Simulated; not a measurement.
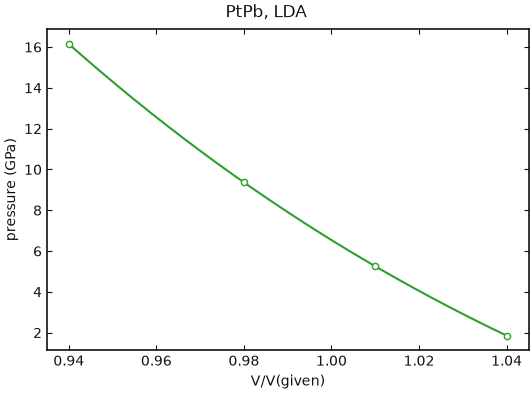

The figure shows the pressure against V/V(given) for PtPb, space group P6_3/mmc (No. 194).

Structure:
```
CELL_PARAMETERS angstrom
4.25000 0.00000 0.00000
-2.12500 3.68060 0.00000
0.00000 0.00000 5.45600
ATOMIC_POSITIONS crystal
Pt 0.33333 0.66667 0.25000
Pt 0.66667 0.33333 0.75000
Pb 0.00000 0.00000 0.00000
Pb 0.00000 0.00000 0.50000
```

Calculation: periodic Kohn-Sham DFT of a crystal at fixed atoms, scaled to the stated factor times the given cell; pressure positive in compression. Level: LDA, no spin-orbit coupling.

method all-electron PAW; relativity scalar; k mesh 10×10×7; occupations Fermi–Dirac; smearing width 0.05 eV; nucleus Gaussian.

V(given) is 21.34 Å³/atom.

From this curve and the settings, what does the calculation give for the largest field gradient Vzz at the same points?

The largest field gradient Vzz falls from 9.367 1e21 V/m² at V/V(given) 0.94 to 8.160 1e21 V/m² at 1.04.

```json
{"V/V(given)": "0.94", "largest field gradient Vzz (1e21 V/m²)": "9.367"}
{"V/V(given)": "0.98", "largest field gradient Vzz (1e21 V/m²)": "9.024"}
{"V/V(given)": "1.01", "largest field gradient Vzz (1e21 V/m²)": "8.675"}
{"V/V(given)": "1.04", "largest field gradient Vzz (1e21 V/m²)": "8.160"}
```

Keep in mind: field gradient without spin-orbit coupling on heavy atoms; no gap: field gradients move with the k mesh; no spin-orbit coupling on heavy atoms; the volumes run don't bracket the minimum of the energy, so any equilibrium value is extrapolated; the atomic fractions, and in a volume scan the shape, are frozen while scaling, which makes layered, chain and framework solids too stiff.

Run times: 4 timed runs behind this (inputs of 4 atoms) took 27 to 39 s of wall time each, on one thread of Arm Neoverse V2. Launch command: `dft run input.yaml --threads 1 --pin off --max-ram 4096MiB --backend cpu --events-out ev --progress --plain --runs-dir out`. The hosts were shared with other jobs. The program was a development build.
